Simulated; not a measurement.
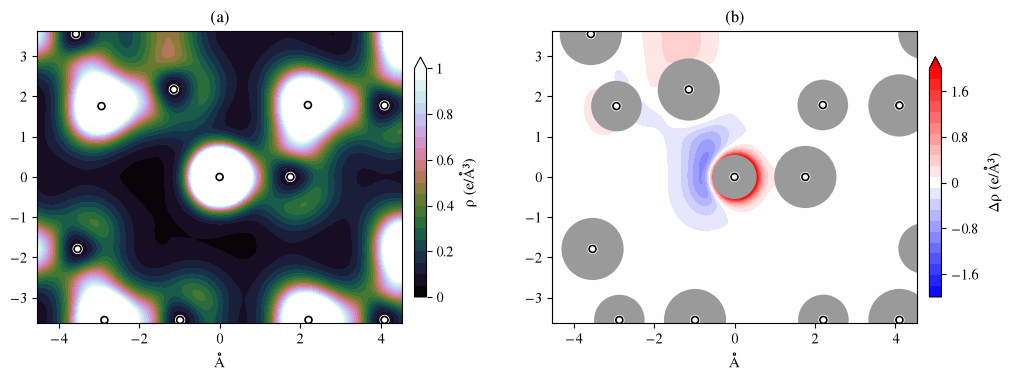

A point defect in SiC, in a 48-site supercell (relaxed): (a) valence pseudo-density and (b) its difference from the perfect crystal, on a plane through the defect site (centre) and two of its neighbours; periodic copies of the defect may show near the edges. Circles mark nuclei; grey discs cover the cores in (b).

Host space group Cmc2_1; k mesh 2×2×2, Gaussian smearing of 0.05 eV; spin-polarised. Periodic copies of the defect are only 6.2 Å apart, so its states may overlap. The defect started at one place with small seeded moments; other sites and spin states weren't tried.

All numbers below come from DFT PBE, scalar-relativistic, plane waves, PAW.

Which defect is it: F on a carbon site, interstitial H or a silicon vacancy?

F on a carbon site: the site holds an atom whose density differs from that of its host twins. Counted by group (filled d shells left out), the cell holds 3 valence electrons more than the perfect one, and a moment of 0.4 μB.

Run times: 3 timed runs behind this (inputs of 48 atoms) took 5 s to 4.2 min of wall time each, on 4 threads of Arm Neoverse V1. Launch command: `dft run input.yaml --threads 4 --pin off --max-ram 10240MiB --backend cpu --events-out ev --progress --plain --runs-dir out`. The machines were shared with other jobs. The program was a development build.
